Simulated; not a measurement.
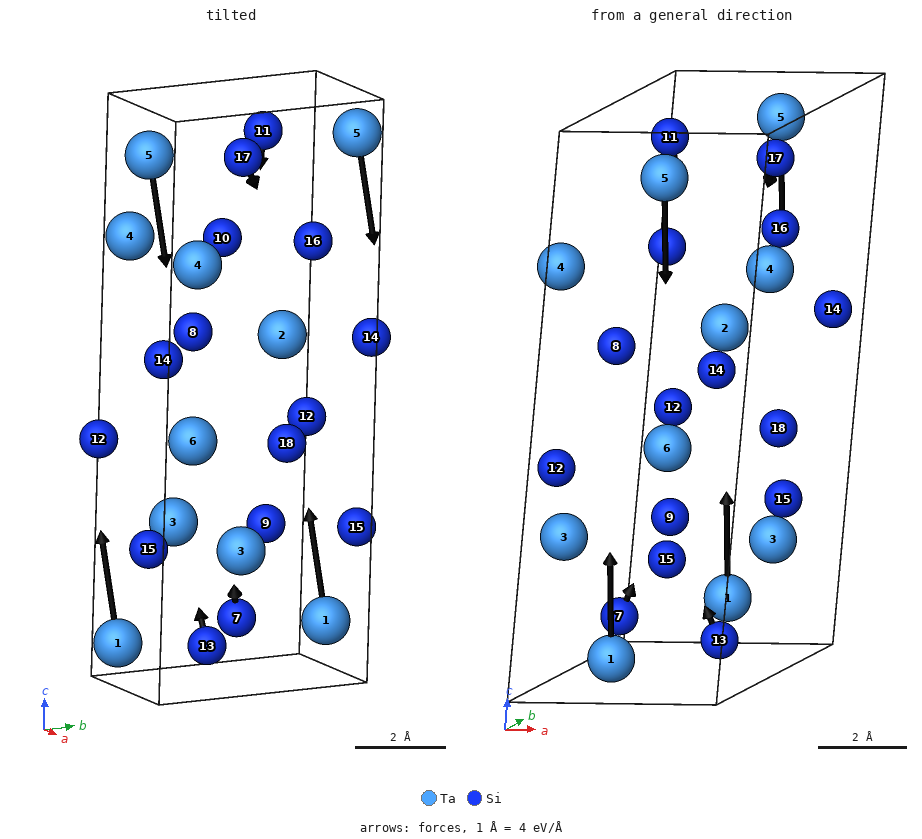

View slightly off an axis and from a general direction, drawn as a spheres-only model. Lines trace the edges of the simulation cell. The arrows are the computed forces on the atoms.

System: TaSi$_{2}$. Computational set-up: DFT PBE, scalar-relativistic, plane waves, PAW, a cutoff energy of 420 eV, k-grid 9×9×3, Gaussian smearing of 0.15 eV, no spin polarisation.

Q: Are the forces small enough to call this converged?

A: No. The atoms still feel forces of up to about 8.4 eV/Å, far above a usual threshold of 0.01 to 0.03 eV/Å.

Q: Which atom has the biggest force on it?

A: Ta1 and Ta5, about 8.4 eV/Å.

Its origin is a structure as deposited in the Crystallography Open Database. The cell was then strained or its atoms displaced on purpose. A calculation with the program used it as input.

Cost: the PBE single point behind this (18 atoms in its input) took 53 s of wall time on 2 threads of AMD EPYC 7R32 (Zen 2), with a peak memory of 1.3 GiB. The host was shared, and the program was a development build.
